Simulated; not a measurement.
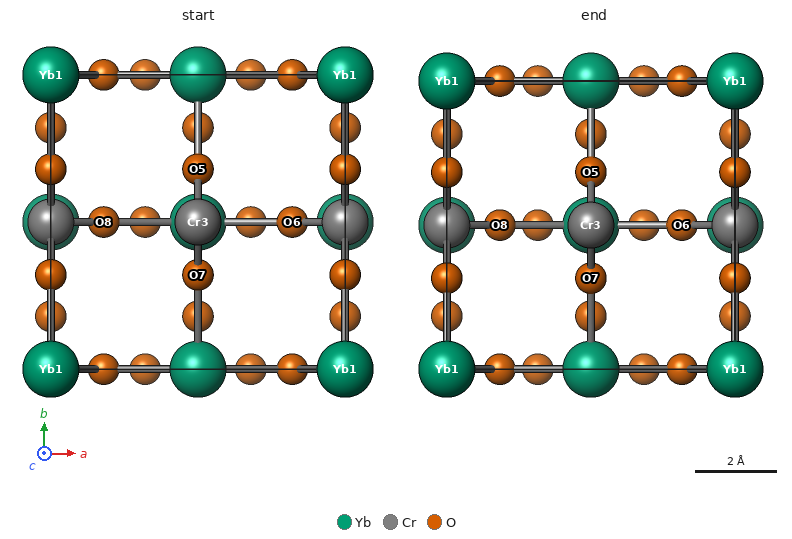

The structure of a crystal of YbCrO4 (set up in I4_1/amd) (coarse preliminary run) before (left) and after (right) a relaxation, at one scale.

The picture is a ball-and-stick view of the conventional cell (2 times the calculation's cell), seen along the c axis. Lengths and directions refer to the drawn axes.

Theory: DFT PBE+U, scalar-relativistic, plane waves, PAW.

The input:
```yaml
crystal:
  lattice:
    - [-3.6434971416, 3.6434971416, 3.2082138161]
    - [3.6434971416, -3.6434971416, 3.2082138161]
    - [3.6434971416, 3.6434971416, -3.2082138161]
  atoms:
    - { symbol: Yb, position: [0.0, 0.0, 0.0], spin: -1.09 }
    - { symbol: Yb, position: [0.75, 0.25, 0.5], spin: -1.09 }
    - { symbol: Cr, position: [0.5, 0.5, 0.0], spin: 0.96 }
    - { symbol: Cr, position: [0.25, 0.75, 0.5], spin: 0.96 }
    - { symbol: O, position: [0.5203624389, 0.3407790597, 0.1795833792] }
    - { symbol: O, position: [0.0907790597, 0.4111956805, 0.3204166208] }
    - { symbol: O, position: [0.1611956805, 0.3407790597, 0.8204166208] }
    - { symbol: O, position: [0.0907790597, 0.7703624389, 0.6795833792] }
    - { symbol: O, position: [0.2296375611, 0.9092209403, 0.3204166208] }
    - { symbol: O, position: [0.6592209403, 0.4796375611, 0.8204166208] }
    - { symbol: O, position: [0.5888043195, 0.9092209403, 0.6795833792] }
    - { symbol: O, position: [0.6592209403, 0.8388043195, 0.1795833792] }
basis:
  ecutwfc: 420
kpoints:
  mp_grid: { grid: [4, 4, 4] }
hamiltonian:
  xc: pbe
  hubbard:
    sites:
      - { species: Yb, l: f, u_eff: 6.0 }
      - { species: Cr, l: d, u_eff: 5.0 }
      - { species: O, l: p, u_eff: 7.0 }
scf:
  occupations: { method: gaussian, width: 0.1 }
output:
  forces: true
  stress: true
  eigenvalues: true
  populations: true
  hubbard: { sites: [{ species: Yb, l: f }] }
magnetization:
  spin_polarized: true
relax:
  adjacent_minimum: "off"
  f_tol: 0.05
  max_steps: 80
  cell: { stress_tol: 0.5 }
```

Run as
```bash
dft run input.yaml --threads 8 --pin off --max-ram 14336MiB --backend cpu --events-out ev --progress --plain --runs-dir out
```

Summarise the run.

Answer. Over 4 accepted moves (5 points after the start) the energy falls by 94.1 meV per atom. The largest force component goes from 2.1 to 0.025 eV/Å. Pressure: 0.59 GPa at the start and −0.34 GPa at the end. The SCF was repeated once at an unchanged geometry on a basis and grid sized afresh for the cell, which shifted the energy by 2.0 meV per atom at most. The largest moves relative to the cell, 0.11 Å, are those of 8 atoms (O5, O6, O7, O8 and others). O12 goes along [1 0 3]. Yb and Cr stay in place. Cell: a = b 7.287 → 7.134 Å (−2.1 %), c 6.416 → 6.350 Å (−1.0 %). Volume −5.1 %. Among the contacts that change: Yb1–O10 2.548 → 2.441 Å, Yb1–O11 2.406 → 2.302 Å, Cr3–O10 1.660 → 1.724 Å, Yb1–Cr3 3.208 → 3.175 Å. Among the angles between lasting bonds that change: O5–Cr3–O7 104.0° → 99.2°, Yb1–O8–Cr4 156.0° → 151.4°, Yb1–O8–Yb2 106.9° → 110.8°. The space group stays I4_1/amd (No. 141). Cost: 67 s on 8 threads of Arm Neoverse V1 (shared host), peak memory 1.3 GiB.
